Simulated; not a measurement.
Given this structure:

```cif
data_structure
_symmetry_space_group_name_H-M 'P 1'
_symmetry_Int_Tables_number 1
_cell_length_a 2.8546
_cell_length_b 2.8546
_cell_length_c 6.7433
_cell_angle_alpha 90.000
_cell_angle_beta 90.000
_cell_angle_gamma 120.000
_cell_volume 47.59
loop_
_atom_site_label
_atom_site_type_symbol
_atom_site_fract_x
_atom_site_fract_y
_atom_site_fract_z
_atom_site_occupancy
Pt1 Pt 0.00000 0.00000 0.00000 1
Pt2 Pt 0.66667 0.33333 0.33333 1
Pt3 Pt 0.33333 0.66667 0.66667 1
```

Q: Describe what this structure looks like.

A: The element is platinum. The structure has R-3m (No. 166) symmetry and a rhombohedral (trigonal R) lattice. The cell holds three atoms. The coordination shell of Pt holds twelve Pt in a cuboctahedral arrangement at 2.79 to 2.85 Å. The bonds build a three-dimensional framework.

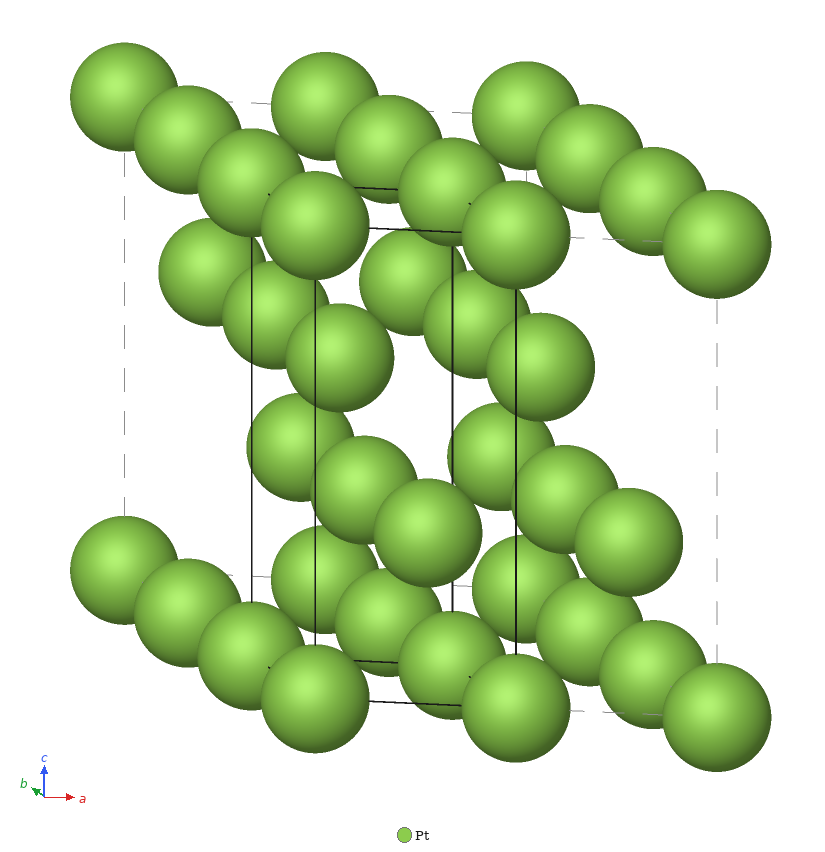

Crystal structure, spheres-only style, seen slightly off an axis. The picture spans 2×3×1 cells, one conventional unit cell being drawn with solid lines. Colours: platinum green.

Origin of the cell: a structure based on an entry of the Crystallography Open Database. The cell was then strained or its atoms displaced on purpose. It went into a calculation with the program.

Time and hardware: the PBE single point behind this took 6.8 s (wall time) on one thread of Arm Neoverse V1, with a peak memory of 0.38 GiB. Launch command: `dft run input.yaml --threads 1 --pin off --max-ram 2560MiB --backend cpu --events-out ev --progress --plain --runs-dir out`. The host was shared, and the program was a development build.
